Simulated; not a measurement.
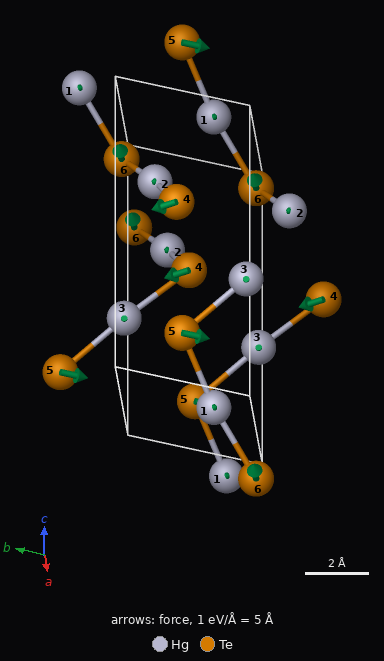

Starting geometry of solid HgTe (set up in P3_121) with the computed forces as green arrows. The picture is a ball-and-stick view of the cell of the calculation, seen from a free direction.

Case: volume × 1.06, shape and atoms relaxed.

Theory: DFT r2SCAN, scalar-relativistic, plane waves, PAW. Settings: plane-wave cutoff 500 eV; k-point mesh 6 × 6 × 4; occupations gaussian; smearing width 0.02 eV; no spin polarisation; cell relaxed at fixed volume; force threshold 0.01 eV/Å; at most 30 steps.

What follows when this structure is relaxed?

It isn't relaxed: the largest force vector, on Te atoms, is 0.20 eV/Å. The final displacements follow the starting forces only in part (cosine between the two patterns 0.66). The largest moves relative to the cell, 0.063 Å, are those of Hg1, Hg2 and Hg3. Hg1 goes along [−1 −1 0]. By element the largest moves are Hg 0.063 Å, Te 0.043 Å. The drawn cell changes at constant volume: a = b 4.779 → 4.791 Å (+0.3 %), c 10.537 → 10.484 Å (−0.5 %). Near-neighbour distances that change, for instance: Hg1–Te5 2.728 → 2.695 Å. The space group stays P3_121 (No. 152). After 3 accepted moves (4 points after the start) the energy has fallen by 17.0 meV per cell of the calculation. Largest force component: 0.2 eV/Å at the start, 0.0031 eV/Å at the end. Pressure: −1.42 GPa at the start and −0.57 GPa at the end. At 1 point the geometry stayed and the basis and grid were re-selected for the new cell (energy shift of less than 0.05 meV per cell of the calculation at most each time). Cost: 2.1 min on 1 thread of Intel(R) Xeon(R) 6975P-C (Granite Rapids) (shared host), peak memory 1 GiB.
